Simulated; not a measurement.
```
Mn Se
1.0
     5.44800    0.00000    0.00000
     0.00000    5.44800    0.00000
     0.00000    0.00000    5.44800
Mn Se
4 4
Direct
  0.00000 0.00000 0.00000
  0.50000 0.50000 0.00000
  0.50000 0.00000 0.50000
  0.00000 0.50000 0.50000
  0.50000 0.00000 0.00000
  0.00000 0.50000 0.00000
  0.00000 0.00000 0.50000
  0.50000 0.50000 0.50000
```

Space group Fm-3m; spin-polarised.

All numbers below come from DFT PBE, scalar-relativistic, plane waves, PAW.

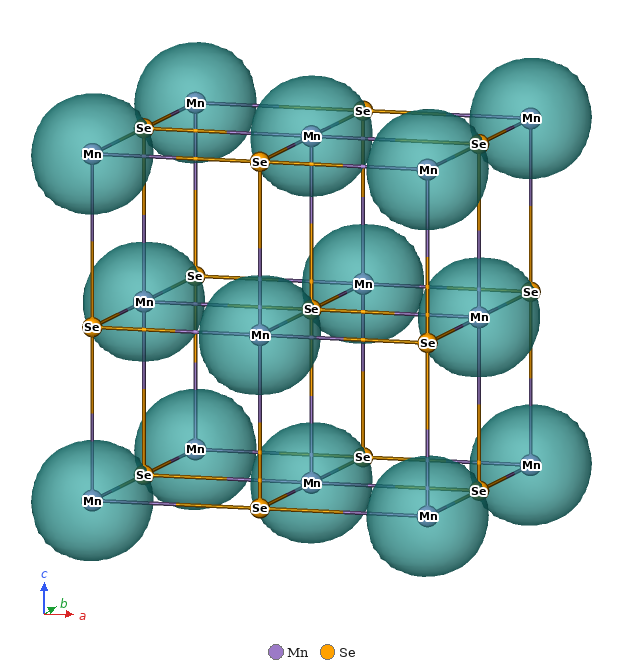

MnSe. Isosurface of the magnetisation density (up minus down) at +0.2 e/Å³ (teal), seen slightly off an axis. Sticks mark near contacts.

In a PAW calculation such maps are meaningful between the atoms, not at the nuclei.

> Describe the spin distribution.

The spin density sits on Mn: +4.3 μB (×4) in one cell of 8 atoms, with smaller moments on other sites: Se (up to +0.11 μB): parallel moments, as they must be, since the calculation's own cell holds one magnetic site. The cell of the calculation (2 atoms) carries 4.7 μB of net spin moment.

A run of the PBE single point behind this (2 atoms in its input) needed 16 s on one thread of Arm Neoverse V1, with a peak memory of 0.42 GiB. The command was `dft run input.yaml --threads 1 --pin off --max-ram 2560MiB --backend cpu --events-out ev --progress --plain --runs-dir out`. The host was shared, so the time is rough. The program was a development build.
